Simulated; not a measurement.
HBr: several calculations on one system

### A change

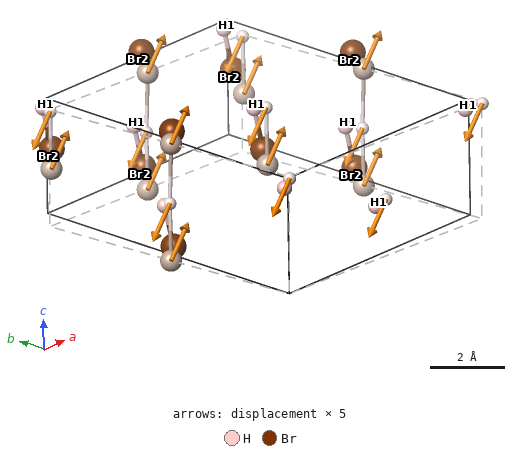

A symmetric starting cell of HBr, drawn pale, and a changed version of it, drawn solid. The orange arrows show how the atoms are displaced (without the part that the change of the cell carries along), magnified 5 times. Besides, the cell is strained by +6.4 % along [1 2 2], −3.2 % roughly along [−1 0 3], −3.7 % roughly along [2 −1 3] (volume −0.7 %). Style: ball-and-stick. Shown: the conventional cell (4 times the calculation's cell), from a free direction. Lengths and directions refer to the drawn axes.

Theory: DFT PBE, scalar-relativistic, plane waves, PAW. Set-up: plane-wave cutoff 420 eV; k-point mesh 10 × 10 × 10; occupations gaussian; smearing width 0.02 eV; no spin polarisation.

How are the atoms displaced, and what does the calculation give?

Answer. Atoms are displaced by 0.25 Å relative to the cell: Br2 0.25 Å along [1 0 2], H1 0.25 Å along [−1 0 −2]. No relaxation follows. The starting cell wasn't computed here and needn't be at equilibrium, so the pressure needn't be due to the change alone. The pressure is 7.5 GPa (not all of it need come from the change, since the unchanged cell can be under pressure at this level too). The principal stresses (compression positive) are 21.3 GPa roughly along c, 1.2 GPa along [2 0 1], none along the third axis. The largest forces, 3.6 eV/Å, act on H1 and Br2; on Br2 it points roughly along [1 0 −3]. The forces point partly back along the displacements (cosine −0.32). Some distances before and after: Br–H 1.715 → 2.048 Å, Br–H 1.639 → 1.319 Å. The space group stays P1 (No. 1).

### A change

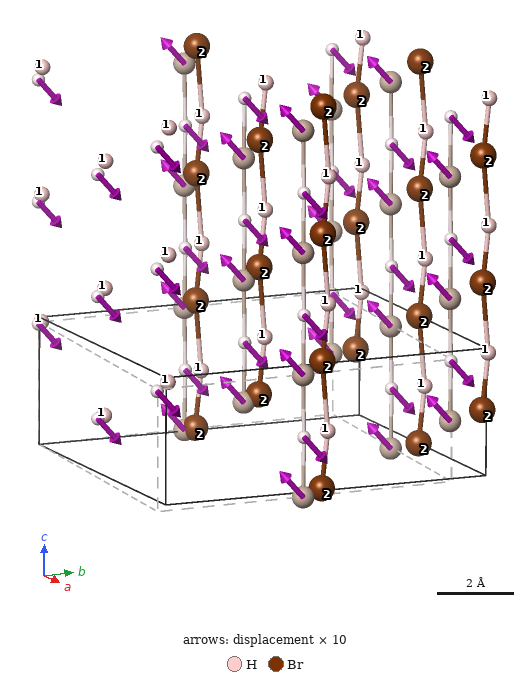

A symmetric starting cell of HBr, drawn pale, and a changed version of it, drawn solid. The purple arrows show how the atoms are displaced (without the part that the change of the cell carries along), magnified 10 times. Besides, the cell is strained by +8.7 % along [1 3 1], +4.5 % roughly along c, −4.8 % along [3 −1 −1] (volume +8.2 %). A ball-and-stick model of the conventional cell (4 times the calculation's cell), repeated 1 × 1 × 3 with one cell outlined, seen slightly off an axis. Lengths and directions refer to the drawn axes.

These are results of DFT PBE, scalar-relativistic, plane waves, PAW, not measurements. Set-up: plane-wave cutoff 420 eV; k-point mesh 10 × 10 × 10; occupations gaussian; smearing width 0.02 eV; no spin polarisation.

> Describe the displacements and the computed response.

Atoms are displaced by 0.11 Å relative to the cell: Br2 0.11 Å along [0 −1 3], H1 0.11 Å along [0 1 −3]. No relaxation follows. The starting cell wasn't computed here and needn't be at equilibrium, so the pressure needn't be due to the change alone. The pressure is −0.7 GPa (not all of it need come from the change, since the unchanged cell can be under pressure at this level too). The principal stresses (compression positive) are −2.5 GPa roughly along c and 0.3 GPa across it. The largest forces, 1.5 eV/Å, act on H1 and Br2; on H1 it points roughly along −c. The forces point along the displacements, not back (cosine 0.83). Among the bonded contacts that change: Br–H 1.715 → 1.958 Å, Br–H 1.639 → 1.562 Å. The space group stays P1 (No. 1).

### Distortion

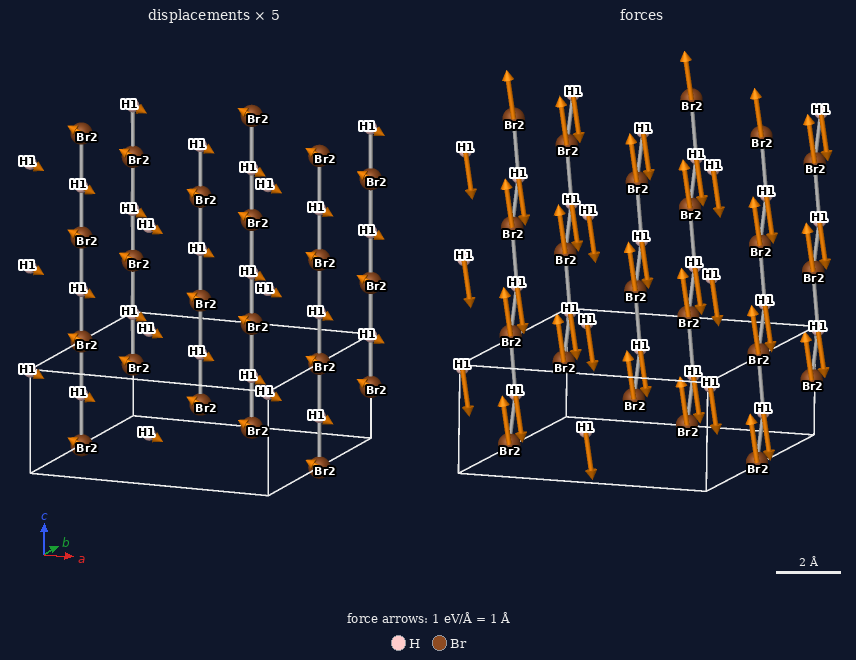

Left: a symmetric starting cell of HBr, with orange arrows for the displacements applied to it (without the part that the change of the cell carries along). Right: the displaced structure with the computed forces. Besides, the cell is strained by +6.7 % roughly along [1 0 3], +4.3 % along [2 3 −1], +1.8 % roughly along [1 −1 −3] (volume +13.2 %). A ball-and-stick model of the conventional cell (4 times the calculation's cell), repeated 1 × 1 × 3 with one cell outlined, seen slightly off an axis. Lengths and directions refer to the drawn axes.

The calculation used an electronic-structure code, DFT PBE, scalar-relativistic, plane waves, PAW. Set-up: plane-wave cutoff 420 eV; k-point mesh 10 × 10 × 10; occupations gaussian; smearing width 0.02 eV; no spin polarisation.

### Where do the forces point?

Atoms are displaced by 0.10 Å relative to the cell: Br2 0.10 Å roughly along [−1 0 1], H1 0.10 Å roughly along [1 0 −1]. No relaxation follows. The starting cell wasn't computed here and needn't be at equilibrium, so the pressure needn't be due to the change alone. The pressure is −1.7 GPa (not all of it need come from the change, since the unchanged cell can be under pressure at this level too). The principal stresses (compression positive) are 0.3 GPa roughly along [3 1 −1], −5.3 GPa roughly along c, none along the third axis. The largest forces, 1.6 eV/Å, act on H1 and Br2; on Br2 it points roughly along +c. The forces point along the displacements, not back (cosine 0.54). Some distances before and after: Br–H 1.715 → 1.894 Å. The space group stays P1 (No. 1).

### Distortion

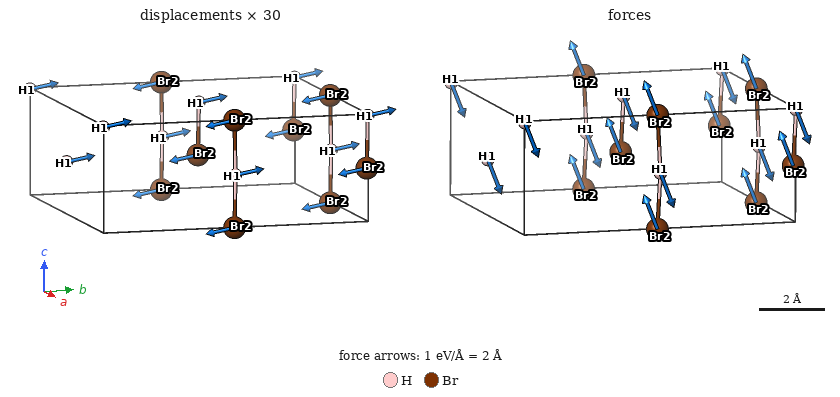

Left: a symmetric starting cell of HBr, with blue arrows for the displacements applied to it (without the part that the change of the cell carries along). Right: the displaced structure with the computed forces. Besides, the cell is strained by +6.4 % along [3 −1 1], +6.1 % roughly along c, +2.3 % along [1 2 0] (volume +15.4 %). A ball-and-stick model of the conventional cell (4 times the calculation's cell), seen slightly off an axis. Lengths and directions refer to the drawn axes.

Method: DFT PBE, scalar-relativistic, plane waves, PAW. (plane-wave cutoff 420 eV; k-point mesh 10 × 10 × 10; occupations gaussian; smearing width 0.02 eV; no spin polarisation)

**Where do the forces point?**

Atoms are displaced by 0.03 Å relative to the cell: Br2 0.03 Å roughly along [−1 −3 −2], H1 0.03 Å roughly along [1 3 2]. No relaxation follows. The starting cell wasn't computed here and needn't be at equilibrium, so the pressure needn't be due to the change alone. The pressure is −2.5 GPa (not all of it need come from the change, since the unchanged cell can be under pressure at this level too). The principal stresses (compression positive) are −7.4 GPa along c and none across it. The largest forces, 0.61 eV/Å, act on H1 and Br2; on H1 it points roughly along [0 1 −3]. The forces have little in common with the displacements (cosine 0.16). Among the bonded contacts that change: Br–H 1.639 → 1.753 Å, Br–H 1.715 → 1.808 Å. The space group stays P1 (No. 1).

Timing: 4 timed runs behind this (PBE single point; inputs of 2 atoms) needed 26 to 39 s of wall time each, on one thread (processor not recorded). Launch command: `dft run input.yaml --threads 1 --pin off --max-ram 1331MiB --backend cpu --events-out ev --progress --plain --runs-dir out`. The program was a development build.
